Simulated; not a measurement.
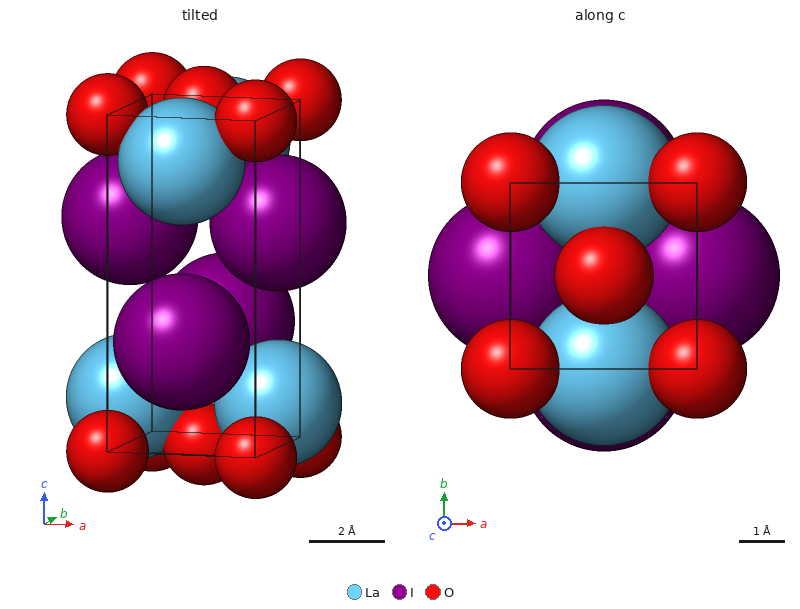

View slightly off an axis and along the c axis, drawn as a space-filling model. The box is the conventional unit cell; atoms on or close to its faces, edges and corners are drawn wherever they repeat.

LaIO, PbFCl type, space group P4/nmm (No. 129), a = 4.152 Å, b = 4.152 Å, c = 9.128 Å, α = 90.00°, β = 90.00°, γ = 90.00°. It derives from a structure as deposited in the Crystallography Open Database. Earlier steps of the study may have refined or changed the cell and positions. A calculation with the program used it as input.

This one geometry was computed with an electronic-structure code (DFT, plane waves, PAW) at six levels of theory: r2SCAN, PBE with spin-orbit coupling, dielectric-dependent PBE0 (fraction 1/eps_inf of PBE), PBE, LDA and PBE0.

Which level gives the highest pressure at this volume, and what does that say about its equilibrium volume?

Answer. Highest: r2SCAN (1.0 GPa), PBE with spin-orbit coupling (1.5 GPa) and PBE (1.5 GPa), which points to the largest equilibrium volume. Lowest, with the smallest volume: LDA (-3.5 GPa). Levels within 0.5 GPa of each other can't be told apart.

How does the band gap change with the level of theory?

Answer. PBE with spin-orbit coupling: a gap of 2.91 eV, direct; LDA: a gap of 3.11 eV, direct; PBE: a gap of 3.23 eV, direct; r2SCAN: a gap of 3.75 eV, direct; dielectric-dependent PBE0 (fraction 1/eps_inf of PBE): a gap of 4.95 eV, direct; PBE0: a gap of 5.31 eV, direct.

Collect the results in a table.

Answer.
| level | cutoff (eV) | k-mesh of the run's cell | gap (eV) | pressure (GPa) |
| --- | --- | --- | --- | --- |
| r2SCAN | 500 | 6×6×4 | 3.75 | 1.0 |
| PBE with spin-orbit coupling | 420 | 6×6×4 | 2.91 | 1.5 |
| dielectric-dependent PBE0 (fraction 1/eps_inf of PBE) | 420 | 4×4×2 | 4.95 | 0.6 |
| PBE | 420 | 6×6×4 | 3.23 | 1.5 |
| LDA | 420 | 6×6×4 | 3.11 | -3.5 |
| PBE0 | 420 | 4×4×2 | 5.31 | 0.4 |

Gaps are taken on the k-mesh, the band path or extra points of each run.

Run times: 6 timed runs behind this (inputs of 6 atoms) took 8 s to 4.9 min of wall time each (median 39 s), on 2 threads of AMD EPYC 7R13 (Zen 3), plus one NVIDIA H100 GPU for 3 of the runs. Among them: LDA single point, 8 s on 2 threads; PBE band structure, 13 s on 2 threads; r2SCAN single point, 16 s on 2 threads; PBE0 single point, 4.9 min on one NVIDIA H100 GPU, with 2 threads. The times give a sense of scale, and aren't a controlled comparison. The hosts were shared, and the program was a development build.
